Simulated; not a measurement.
System: CdGa₂Se₄, space group I-4 (No. 82).

Structure:
```yaml
crystal:
  lattice:
    - [-2.94049, 2.94049, 5.50026]
    - [2.94049, -2.94049, 5.50026]
    - [2.94049, 2.94049, -5.50026]
  atoms:
    - { symbol: Cd, position: [0.00000, 0.00000, 0.00000] }
    - { symbol: Ga, position: [0.75000, 0.25000, 0.50000] }
    - { symbol: Ga, position: [0.50000, 0.50000, 0.00000] }
    - { symbol: Se, position: [0.40008, 0.40944, 0.53487] }
    - { symbol: Se, position: [0.59056, 0.12543, 0.99064] }
    - { symbol: Se, position: [0.87457, 0.86520, 0.46513] }
    - { symbol: Se, position: [0.13480, 0.59992, 0.00936] }
```

Calculation: volume and cell lengths of one structure relaxed by several density functionals; plane waves with PAW datasets, Γ-centred k mesh. All runs: no spin polarisation.

```tsv
setting	value
occupations	Gaussian
smearing width	0.02 eV
```

The space group named is that of the starting cell.

What does the calculation give for the volume by functional? The cases: PBEsol; PBE; PBE+D3(BJ).

PBEsol gives 25.26 Å³/atom, PBE+D3(BJ) 25.43 Å³/atom and PBE 27.00 Å³/atom.

```
functional  volume (Å³/atom)  gap on the k mesh (eV)
    PBEsol             25.26                   1.366
       PBE             27.00                   1.342
PBE+D3(BJ)             25.43                   1.419
```

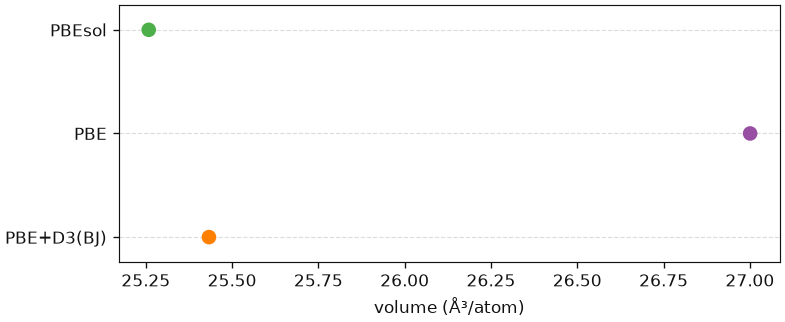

Wall-clock times with 7 atoms in the input, where recorded: PBE cell relaxation, 4 min; PBEsol cell relaxation, 4.6 min; PBE+D3(BJ) cell relaxation, 5.3 min. They ran on 2 threads of Arm Neoverse V1. The times give a sense of scale, and aren't a controlled comparison. The hosts were shared with other jobs. The program was a development build.
